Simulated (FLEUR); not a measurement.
System: Ni₃Ge (space group Pm-3m).

Method: all-electron LAPW DFT, collinear spins; energies at scaled volumes of the given cell, shape and fractions fixed, counted from the fit's minimum, third-order Birch-Murnaghan fit (FLEUR MaX-R8.1 (later development tree)). All runs: collinear spin.

```json
{"setting": "k mesh", "value": "8×8×8"}
{"setting": "occupations", "value": "Fermi–Dirac"}
{"setting": "smearing width", "value": "0.05 eV"}
{"setting": "potentials", "value": "all electron"}
```

Describe the result: the energy against volume, with one curve for each functional. The cases: r2SCAN; LDA.

The fitted equilibrium volumes, smallest first, are LDA 10.607, r2SCAN 11.021 Å³/atom. The fitted bulk moduli, smallest first, are r2SCAN 213.1, LDA 240.0 GPa.

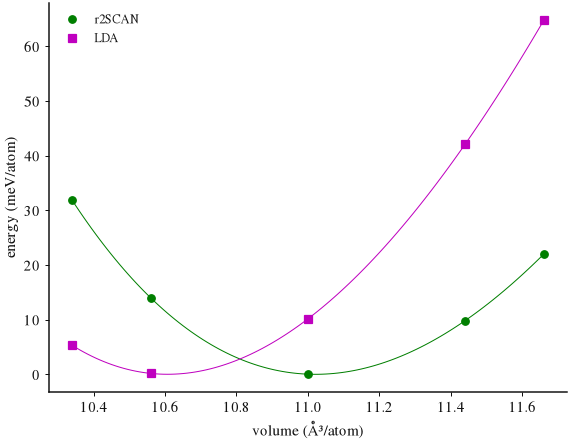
